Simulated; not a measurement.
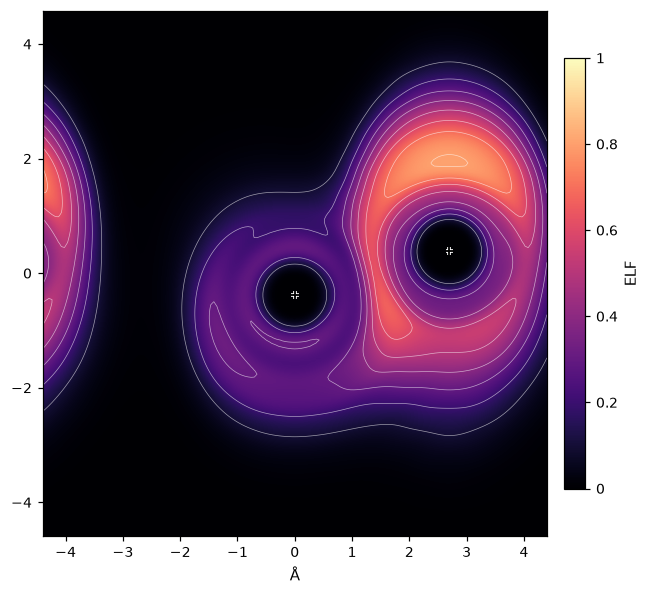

The ELF on a plane through atoms (crosses mark nuclei in the plane).

Theory: DFT PBE, scalar-relativistic, plane waves, PAW.

Candidates:
A. InSb (slab), a = 4.68 Å, b = 4.68 Å, c = 24.96 Å, α = 90.00°, β = 90.00°, γ = 120.00°. 
B. ReW12S26 (cell charge +1, with a compensating background) (cell with a defect), a = 10.00 Å, b = 10.00 Å, c = 10.00 Å, α = 70.19°, β = 70.19°, γ = 70.19°. The program warned that a starting moment wasn't kept; spin-polarised, but the moments vanished.

Which system is this?

Answer. Candidate A: InSb on the (110) plane of the calculation cell, a cut from vacuum to vacuum, which holds In and Sb. In–Sb (2.81 Å): the ELF is about 0.60 at the midpoint.

Of two timed runs behind this (inputs of 2 to 39 atoms), the shorter needed 5.6 s of wall time and the longer 2.2 min, on 4 threads of AMD EPYC 9R45 (Zen 5) or Arm Neoverse V1. The hosts were shared with other jobs. The program was a development build.
